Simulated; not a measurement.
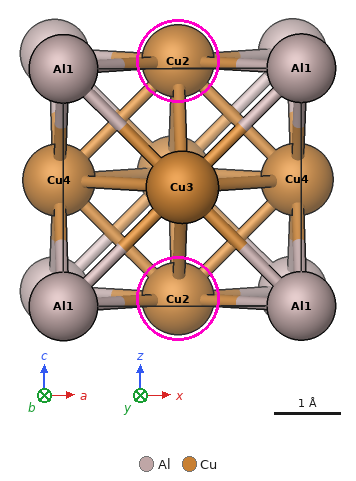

A crystal of AlCu3 (Pm-3m): Cu2 (one in each cell of 4 atoms) is moved over the plane of the Cartesian directions x and z, all else fixed. The picture shows the reference cell. The ringed atoms are those of the scanned coordinate. A ball-and-stick model of the cell of the calculation, seen nearly along the normal of the scanned plane.

The calculation used DFT PBEsol, scalar-relativistic, plane waves, PAW. Set-up: plane-wave cutoff 420 eV; k-point mesh 14 × 14 × 14; occupations gaussian; smearing width 0.15 eV; no spin polarisation. Energies (free energies at the smearing named) are counted from the relaxed crystal.

```xyz
4
Lattice="3.6319 0.0000 0.0000 0.0000 3.6319 0.0000 0.0000 0.0000 3.6319" Properties=species:S:1:pos:R:3 pbc="T T T"
Al    0.0000    0.0000    0.0000
Cu    1.8159    1.8159    3.6319
Cu    1.8159    0.0000    1.8159
Cu    0.0000    1.8159    1.8159
```

Q: Give the energy at each point on a grid with rows −0.60, −0.30, 0.00, 0.30, 0.60 and columns −0.60, −0.30, 0.00, 0.30, 0.60 (displacement along x (Å); displacement along z (Å)).

A: Rows: displacement along x (Å); columns: displacement along z (Å); values in eV/cell.

|  | −0.60 | −0.30 | 0.00 | 0.30 | 0.60 |
| --- | --- | --- | --- | --- | --- |
| −0.60 | 4.61 | 2.05 | 1.35 | 2.05 | 4.61 |
| −0.30 | 2.04 | 0.70 | 0.31 | 0.70 | 2.04 |
| 0.00 | 1.35 | 0.31 | 0.00 | 0.31 | 1.35 |
| 0.30 | 2.04 | 0.70 | 0.31 | 0.70 | 2.04 |
| 0.60 | 4.61 | 2.05 | 1.35 | 2.05 | 4.61 |

In pairs of (displacement along x (Å); displacement along z (Å)): the lowest computed point lies at (0.00, 0.00) (0.00 eV/cell), the highest at (−0.60, −0.60), (0.60, 0.60), (0.60, −0.60), (−0.60, 0.60) (4.61 eV/cell).  Over the ranges scanned the energy rises by about as much along both axes.

As a map, interpolated between the computed points (dots):

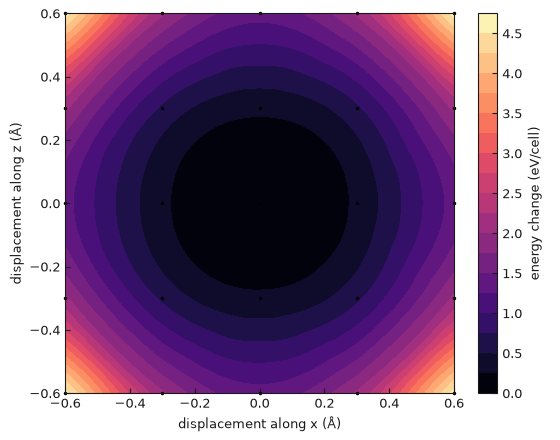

Timing: 9 of the runs behind this (PBEsol single point; inputs of 4 atoms) needed 9.6 to 36 s of wall time each (median 32 s), on 1 to 2 threads of Intel Xeon 6975P-C (Granite Rapids) or Intel Xeon Platinum 8259CL (Skylake/Cascade Lake). Launch command of the longest: `dft run input.yaml --threads 2 --pin off --max-ram 5120MiB --backend cpu --events-out ev --progress --plain --runs-dir out`. The hosts were shared, and the program was a development build.
